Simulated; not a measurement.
# Run report: Si₄C₄O, geometry relaxation (part 3 of 3)

Si₄C₄O (slab, 27 atoms in the cell); DFT PBE+D3(BJ), scalar-relativistic, plane waves, PAW, no spin polarisation; cutoff 420 eV, 3×3×1 k-mesh, Gaussian smearing of 0.05 eV. The structure derives from an entry of the Crystallography Open Database. The input holds or restrains some coordinates. It belongs to a series of runs on one base structure; here: 1 O3 a cell, flat, over a hollow C-Si site.

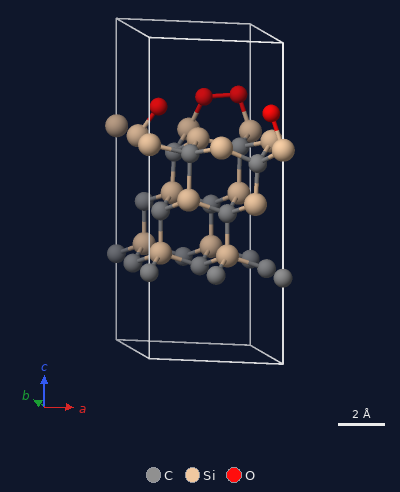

Fig. 1: The geometry at step 10 of the log (ball-and-stick view of the cell of the calculation, with the vacuum cut short, seen slightly off an axis).

### Trajectory as extended XYZ (Å, eV, eV/Å), 8 of the 16 frames kept, from step=1 to step=16
```
27
Lattice="6.1500 0.0000 0.0000 -3.0750 5.3261 0.0000 0.0000 0.0000 23.6491" Properties=species:S:1:pos:R:3:forces:R:3 step=1 energy=-12330.46230
C     3.0750    0.0000    8.0000    0.0083  -0.0470   2.2229
C     1.5375    2.6630    8.0000    0.1986  -0.0722   2.1346
C     0.0000    0.0000    8.0000    0.0554   0.0356   2.1273
C    -1.5375    2.6630    8.0000    0.0011   0.0648   2.2330
Si   -1.5375    4.4384    8.6277   -0.0032  -0.0199  -3.2530
Si    0.0000    1.7754    8.6277   -0.0153   0.0109  -3.2524
Si    1.5375    4.4384    8.6277   -0.0453  -0.0286  -3.2028
Si    3.0750    1.7754    8.6277   -0.0579   0.0576  -3.2460
C     1.5375    4.4384   10.5107   -0.1388  -0.0493   1.0708
C     3.0750    1.7754   10.5107    0.0420  -0.0572   1.2643
C    -1.5375    4.4384   10.5107   -0.0613   0.0350   1.1418
C     0.0000    1.7754   10.5107   -0.1145   0.1030   1.0247
Si    0.0000    3.5507   11.0928    0.0387  -0.0161   0.0230
Si    1.5375    0.8877   11.0928    0.0056  -0.0062  -0.1409
Si    3.0750    3.5507   11.0928    0.0109   0.0246  -0.2436
Si    4.6125    0.8877   11.0928    0.1207  -0.0026  -0.0053
C     3.0750    3.5507   13.0602    0.0274   0.0869   0.5823
C     4.6125    0.8877   13.0602    0.3892  -0.1520   0.0558
C     0.0000    3.5507   13.0602   -0.0027   0.0713  -0.0440
C     1.5375    0.8877   13.0602   -0.0303   0.0176   0.2992
Si    1.5375    2.6630   13.5781   -0.5775  -0.0805   0.2307
Si    3.0750    0.0000   13.5781    0.2943  -0.1449   0.4016
Si   -1.5375    2.6630   13.5781    0.4626  -0.1653   0.4582
Si    0.0000    0.0000   13.5781    0.2238   0.2135  -0.2350
O     0.0000    1.7754   15.9681   -0.4482   1.7738  -0.4106
O    -0.1248    0.4211   15.9681    4.9885  -0.1264  -1.9507
O    -1.2460   -0.0954   15.9681   -5.3711  -1.5273   0.7202
27
Lattice="6.1500 0.0000 0.0000 -3.0750 5.3261 0.0000 0.0000 0.0000 23.6491" Properties=species:S:1:pos:R:3:forces:R:3 step=3 energy=-12331.98041
C     3.0750    0.0000    8.0000   -0.0536  -0.0945   2.2553
C     1.5375    2.6630    8.0000    0.0757  -0.0096   2.1528
C     0.0000    0.0000    8.0000    0.0138   0.0383   2.1512
C    -1.5375    2.6630    8.0000    0.0158   0.0784   2.2277
Si   -1.5375    4.4384    8.6277    0.0293  -0.0182  -3.2720
Si    0.0000    1.7754    8.6277    0.0160   0.0247  -3.2737
Si    1.5375    4.4384    8.6277   -0.0295  -0.0431  -3.2276
Si    3.0750    1.7754    8.6277   -0.0446   0.0510  -3.2305
C     1.5375    4.4384   10.5107    0.0328  -0.0221   1.2927
C     3.0750    1.7754   10.5107    0.1044  -0.0248   1.3912
C    -1.5375    4.4384   10.5107   -0.0733   0.0123   1.3302
C     0.0000    1.7754   10.5107    0.0260   0.0422   1.2601
Si    0.0016    3.5507   11.0990    0.0723  -0.0062   0.0306
Si    1.5404    0.8879   11.1001    0.1186   0.0596  -0.1240
Si    3.0759    3.5492   11.1096   -0.0138  -0.1144  -0.2101
Si    4.6163    0.8880   11.0976   -0.0876   0.0534   0.0516
C     3.0882    3.5312   13.1167    0.0254   0.0934   0.5271
C     4.6412    0.8838   13.0703   -0.0373  -0.0137  -0.3686
C     0.0038    3.5598   13.0702    0.1018   0.0425  -0.0228
C     1.5682    0.8855   13.0879   -0.0162  -0.0879   0.1993
Si    1.5182    2.6594   13.6154   -0.2794  -0.0500   0.1699
Si    3.1117   -0.0024   13.6333    0.4544  -0.0686   0.3784
Si   -1.5026    2.6491   13.6415    0.5504  -0.2657   0.4510
Si    0.0252   -0.0004   13.5640   -0.3395   0.4272   1.0813
O    -0.0486    1.8063   15.7709   -0.1429   0.8962  -1.4122
O    -0.1473    0.4041   15.5792    0.0072  -0.7574  -0.9168
O    -1.3775   -0.0774   16.0137   -0.5265  -0.2429  -0.9047
27
Lattice="6.1500 0.0000 0.0000 -3.0750 5.3261 0.0000 0.0000 0.0000 23.6491" Properties=species:S:1:pos:R:3:forces:R:3 step=5 energy=-12333.10773
C     3.0750    0.0000    8.0000   -0.0240  -0.0679   2.2697
C     1.5375    2.6630    8.0000    0.0148   0.0233   2.1397
C     0.0000    0.0000    8.0000    0.0299  -0.0104   2.2089
C    -1.5375    2.6630    8.0000    0.0710   0.0477   2.2076
Si   -1.5375    4.4384    8.6277    0.0149  -0.0106  -3.2663
Si    0.0000    1.7754    8.6277    0.0378   0.0536  -3.3305
Si    1.5375    4.4384    8.6277   -0.0068  -0.0684  -3.2855
Si    3.0750    1.7754    8.6277   -0.0571   0.0414  -3.2086
C     1.5375    4.4384   10.5107    0.1653  -0.0677   1.5289
C     3.0750    1.7754   10.5107    0.0138   0.0867   1.4549
C    -1.5375    4.4384   10.5107   -0.0804  -0.0418   1.5297
C     0.0000    1.7754   10.5107    0.1361   0.0010   1.4063
Si    0.0055    3.5516   11.1025    0.0166   0.0551  -0.0896
Si    1.5457    0.8880   11.1109    0.0271   0.0138  -0.0093
Si    3.0785    3.5450   11.1284    0.0254  -0.0358  -0.1537
Si    4.6139    0.8901   11.0909   -0.0314  -0.0035   0.1152
C     3.1177    3.5281   13.1985    0.0931  -0.0001   0.5079
C     4.6538    0.8848   13.0398   -0.1605   0.1094  -0.4507
C     0.0304    3.5645   13.0791   -0.0016   0.1243   0.0619
C     1.5836    0.8666   13.1266    0.0677  -0.0022   0.1817
Si    1.5220    2.6458   13.6367    0.1890  -0.0754  -0.0779
Si    3.1573   -0.0051   13.6674    0.2608  -0.0075   0.0240
Si   -1.4422    2.6227   13.6823    0.5045  -0.3524   0.0861
Si    0.0173    0.0148   13.6332    0.0593  -0.1571  -0.4946
O    -0.1667    1.8880   15.4107   -0.3784   1.1259  -1.0025
O    -0.1933    0.3966   15.3830   -0.9084  -0.5583   0.4406
O    -1.5087   -0.1152   15.7552   -0.0772  -0.2226  -0.8005
27
Lattice="6.1500 0.0000 0.0000 -3.0750 5.3261 0.0000 0.0000 0.0000 23.6491" Properties=species:S:1:pos:R:3:forces:R:3 step=7 energy=-12334.79775
C     3.0750    0.0000    8.0000   -0.0734  -0.0560   2.2276
C     1.5375    2.6630    8.0000    0.0185  -0.0201   2.0804
C     0.0000    0.0000    8.0000   -0.0033   0.0072   2.1795
C    -1.5375    2.6630    8.0000    0.0541   0.0033   2.2090
Si   -1.5375    4.4384    8.6277    0.0487   0.0003  -3.3298
Si    0.0000    1.7754    8.6277    0.0799   0.0484  -3.1857
Si    1.5375    4.4384    8.6277    0.0287  -0.0742  -3.3001
Si    3.0750    1.7754    8.6277   -0.0556   0.0211  -3.1849
C     1.5375    4.4384   10.5107    0.4387  -0.1914   1.2334
C     3.0750    1.7754   10.5107   -0.1002   0.1507   1.2311
C    -1.5375    4.4384   10.5107   -0.1346   0.0215   1.5618
C     0.0000    1.7754   10.5107    0.3830   0.0709   1.3190
Si    0.0079    3.5579   11.0918    0.0028   0.0509   0.2729
Si    1.5491    0.8882   11.1180    0.0087  -0.0262  -0.0397
Si    3.0838    3.5411   11.1305   -0.0175  -0.0286   0.0518
Si    4.6133    0.8892   11.0754   -0.0081  -0.0040   0.2467
C     3.1762    3.5025   13.2665   -0.1371  -0.1920   0.0654
C     4.6724    0.8799   12.9690   -0.1117  -0.1014  -0.5489
C     0.0669    3.5768   13.0677    0.0870   0.3719  -0.8404
C     1.6136    0.8537   13.1587    0.1322  -0.0144   0.2982
Si    1.5579    2.6399   13.6383   -0.2670   0.2098   0.1980
Si    3.2176   -0.0070   13.6635    0.8432  -0.1494  -0.0289
Si   -1.3478    2.5748   13.7077    0.9048  -0.3214   0.9011
Si    0.0264   -0.0032   13.6073   -0.1013   0.1632   0.7258
O    -0.3514    2.0856   15.1373   -0.4635   4.2141  -1.4269
O    -0.3660    0.3945   15.3293   -1.2286  -3.7929   0.0026
O    -1.6798   -0.1969   15.5537   -0.3287  -0.3612  -0.9126
27
Lattice="6.1500 0.0000 0.0000 -3.0750 5.3261 0.0000 0.0000 0.0000 23.6491" Properties=species:S:1:pos:R:3:forces:R:3 step=10 energy=-12337.90097
C     3.0750    0.0000    8.0000   -0.1041  -0.0260   2.1509
C     1.5375    2.6630    8.0000   -0.0080  -0.0379   2.0699
C     0.0000    0.0000    8.0000    0.0241   0.0584   2.0822
C    -1.5375    2.6630    8.0000    0.0172   0.0105   2.2229
Si   -1.5375    4.4384    8.6277    0.0052   0.0053  -2.7117
Si    0.0000    1.7754    8.6277    0.0773   0.0256  -2.6757
Si    1.5375    4.4384    8.6277    0.0233  -0.0570  -2.9215
Si    3.0750    1.7754    8.6277   -0.0472   0.0049  -2.6678
C     1.5375    4.4384   10.5107    0.8444  -0.0215   0.3264
C     3.0750    1.7754   10.5107   -0.1654   0.0276   0.9959
C    -1.5375    4.4384   10.5107   -0.4856   0.1294   1.1194
C     0.0000    1.7754   10.5107    0.6190  -0.0709   0.5545
Si    0.0076    3.5628   11.0767   -0.0251  -0.0178  -0.4589
Si    1.5523    0.8820   11.1747    0.0186  -0.0200   0.1281
Si    3.0824    3.5345   11.1839   -0.0047  -0.0244   0.2007
Si    4.6219    0.8943   11.1025   -0.0148  -0.0074  -0.2006
C     3.1468    3.4785   13.2550    0.0426   0.0742  -0.1797
C     4.7233    0.9078   12.9242    0.1258   0.1887   0.3880
C     0.0814    3.6348   12.8823   -0.0534  -0.0254  -0.0649
C     1.6353    0.8476   13.2559    0.0657  -0.0276   0.1164
Si    1.4630    2.6698   13.6610   -0.6982   0.0359   0.4350
Si    3.3308   -0.0219   13.6836   -0.1651   0.0104  -0.4604
Si   -1.2825    2.6276   13.6934    0.2197   0.2540   0.0791
Si    0.0173   -0.0128   13.7013   -0.1433  -0.1536   0.1610
O    -0.3156    2.5269   15.0424    0.3392   0.2878  -0.6429
O    -0.5467    0.0296   15.3112   -0.6956  -0.3329   0.0411
O    -2.0040   -0.3934   15.2074    0.1886  -0.2904  -0.0799
27
Lattice="6.1500 0.0000 0.0000 -3.0750 5.3261 0.0000 0.0000 0.0000 23.6491" Properties=species:S:1:pos:R:3:forces:R:3 step=12 energy=-12338.31214
C     3.0750    0.0000    8.0000   -0.0363  -0.0377   2.2010
C     1.5375    2.6630    8.0000   -0.0314  -0.0086   2.0594
C     0.0000    0.0000    8.0000    0.0010   0.0430   2.0360
C    -1.5375    2.6630    8.0000    0.0149  -0.0151   2.2350
Si   -1.5375    4.4384    8.6277   -0.1173   0.0537  -2.7804
Si    0.0000    1.7754    8.6277    0.0791  -0.0490  -2.7112
Si    1.5375    4.4384    8.6277    0.0886  -0.0334  -2.8438
Si    3.0750    1.7754    8.6277   -0.0972   0.0219  -2.5945
C     1.5375    4.4384   10.5107    1.0074   0.0711   0.0988
C     3.0750    1.7754   10.5107   -0.5402   0.1064   1.1511
C    -1.5375    4.4384   10.5107   -1.3092   0.4583   0.5625
C     0.0000    1.7754   10.5107    0.5133  -0.5411   0.1869
Si   -0.0071    3.5609   10.9788    0.1499  -0.0013   0.1093
Si    1.5366    0.8797   11.2110   -0.0931   0.0276  -0.0208
Si    3.0658    3.5312   11.2257   -0.0350  -0.0063  -0.1169
Si    4.6096    0.8971   11.0889    0.0585  -0.0335   0.1253
C     3.0147    3.4792   13.2643    0.2363  -0.1251   0.0680
C     4.6307    0.9390   12.9361   -0.0954  -0.1403   0.2937
C    -0.0357    3.6619   12.7492    0.0955  -0.0069   0.2580
C     1.4920    0.8529   13.3081    0.3106  -0.0916  -0.4009
Si    1.2285    2.6889   13.7436    0.2462   0.2276  -0.1394
Si    3.1849   -0.0243   13.5687   -0.3028   0.3336  -0.1150
Si   -1.3455    2.6809   13.6074   -0.2902  -0.1464  -0.0688
Si   -0.1340   -0.0417   13.7501    0.0889   0.2224   0.2008
O    -0.1275    2.5542   14.8359   -0.7908  -1.1341   0.5336
O    -0.8591   -0.0838   15.3387    0.5027   0.5374  -0.1780
O    -2.1988   -0.6426   15.0579    0.3451   0.2669  -0.1412
27
Lattice="6.1500 0.0000 0.0000 -3.0750 5.3261 0.0000 0.0000 0.0000 23.6491" Properties=species:S:1:pos:R:3:forces:R:3 step=14 energy=-12338.47890
C     3.0750    0.0000    8.0000   -0.0246  -0.0252   2.1944
C     1.5375    2.6630    8.0000   -0.0298  -0.0108   2.0563
C     0.0000    0.0000    8.0000   -0.0155   0.0371   2.0359
C    -1.5375    2.6630    8.0000    0.0129  -0.0177   2.2142
Si   -1.5375    4.4384    8.6277   -0.1097   0.0420  -2.7110
Si    0.0000    1.7754    8.6277    0.0770  -0.0416  -2.7123
Si    1.5375    4.4384    8.6277    0.0968  -0.0489  -2.7691
Si    3.0750    1.7754    8.6277   -0.0736   0.0440  -2.5845
C     1.5375    4.4384   10.5107    0.9410  -0.1258   0.2439
C     3.0750    1.7754   10.5107   -0.3603   0.1427   1.0308
C    -1.5375    4.4384   10.5107   -0.9522   0.3741   0.6303
C     0.0000    1.7754   10.5107    0.5487  -0.4509   0.1405
Si   -0.0022    3.5567   11.0114   -0.0008   0.0089   0.1284
Si    1.5400    0.8867   11.1944   -0.0116  -0.0064   0.1412
Si    3.0789    3.5321   11.2307   -0.0699  -0.0122   0.0743
Si    4.6159    0.8917   11.0822   -0.0231   0.0036   0.0547
C     3.0822    3.4854   13.2793   -0.1001  -0.0141  -0.1475
C     4.6589    0.9013   12.9254   -0.2339  -0.2253   0.0657
C    -0.0380    3.6067   12.8005    0.0874   0.3250  -0.2711
C     1.5461    0.8835   13.2600    0.1806  -0.0199  -0.1200
Si    1.2711    2.7421   13.7912    0.1167  -0.2806   0.2677
Si    3.1926   -0.0355   13.5048   -0.1393  -0.1302   0.2609
Si   -1.3433    2.6078   13.6239    0.0403   0.2271   0.3013
Si   -0.0637   -0.0029   13.7501    0.0525  -0.1695   0.1637
O    -0.1403    2.3147   14.8714   -0.1875   0.1573  -0.5320
O    -0.8224   -0.1032   15.3230    0.1155  -0.0284  -0.1766
O    -2.0683   -0.8168   14.9496    0.0631   0.2460   0.0258
27
Lattice="6.1500 0.0000 0.0000 -3.0750 5.3261 0.0000 0.0000 0.0000 23.6491" Properties=species:S:1:pos:R:3:forces:R:3 step=16 energy=-12338.52078
C     3.0750    0.0000    8.0000   -0.0329  -0.0337   2.1860
C     1.5375    2.6630    8.0000   -0.0319  -0.0120   2.0532
C     0.0000    0.0000    8.0000   -0.0095   0.0421   2.0338
C    -1.5375    2.6630    8.0000    0.0160  -0.0164   2.2156
Si   -1.5375    4.4384    8.6277   -0.1019   0.0443  -2.7059
Si    0.0000    1.7754    8.6277    0.0717  -0.0408  -2.6775
Si    1.5375    4.4384    8.6277    0.0880  -0.0392  -2.7766
Si    3.0750    1.7754    8.6277   -0.0731   0.0305  -2.5778
C     1.5375    4.4384   10.5107    0.9581  -0.0303   0.1962
C     3.0750    1.7754   10.5107   -0.3914   0.0963   1.0533
C    -1.5375    4.4384   10.5107   -1.0101   0.3794   0.6790
C     0.0000    1.7754   10.5107    0.5184  -0.4214   0.2972
Si   -0.0012    3.5605   11.0122    0.0030  -0.0055   0.0020
Si    1.5408    0.8857   11.2016   -0.0037   0.0060   0.0066
Si    3.0722    3.5306   11.2244   -0.0050   0.0021   0.0175
Si    4.6133    0.8929   11.0928    0.0023  -0.0011   0.0111
C     3.0679    3.4822   13.2626    0.0091  -0.0034  -0.0145
C     4.6508    0.9097   12.9384    0.0042   0.0028  -0.0143
C    -0.0241    3.6395   12.7946   -0.0062  -0.0004  -0.0130
C     1.5482    0.8800   13.2656   -0.0003  -0.0058   0.0023
Si    1.2639    2.7276   13.7916    0.0025   0.0114   0.0043
Si    3.1989   -0.0268   13.5450    0.0009  -0.0015   0.0187
Si   -1.3454    2.6390   13.6144   -0.0127   0.0058   0.0120
Si   -0.0631   -0.0173   13.7350    0.0058   0.0022   0.0077
O    -0.1612    2.3837   14.8529    0.0061  -0.0055  -0.0070
O    -0.7703   -0.0822   15.3161    0.0022  -0.0013  -0.0138
O    -2.0500   -0.7576   14.9911   -0.0098  -0.0045   0.0038
```

### Summary

| quantity | value |
| --- | --- |
| outcome | converged under the restraints of the input |
| electrons treated | 114 |
| free energy | −12338.5208 eV |
| work function, top face | 6.30 eV |
| work function, bottom face | 6.47 eV |
| Fermi energy | −0.773 eV |
| gap on the k-point mesh | none (metallic) |
| final volume | 774.63 Å³ |
| work function (upper face) | 6.30 eV |
| largest force (length of the vector) at the end, held atoms and coordinates included | 2.778 eV/Å |
| hardware | 2 threads of Intel Xeon (Sapphire Rapids), 16 GiB of memory available, shared host |
| wall time | 5.2 min (CPU time 10 min) |
| peak memory | 1.3 GiB |

### Notes

The program warns: the exchange-correlation potential is rough where the density is thin.
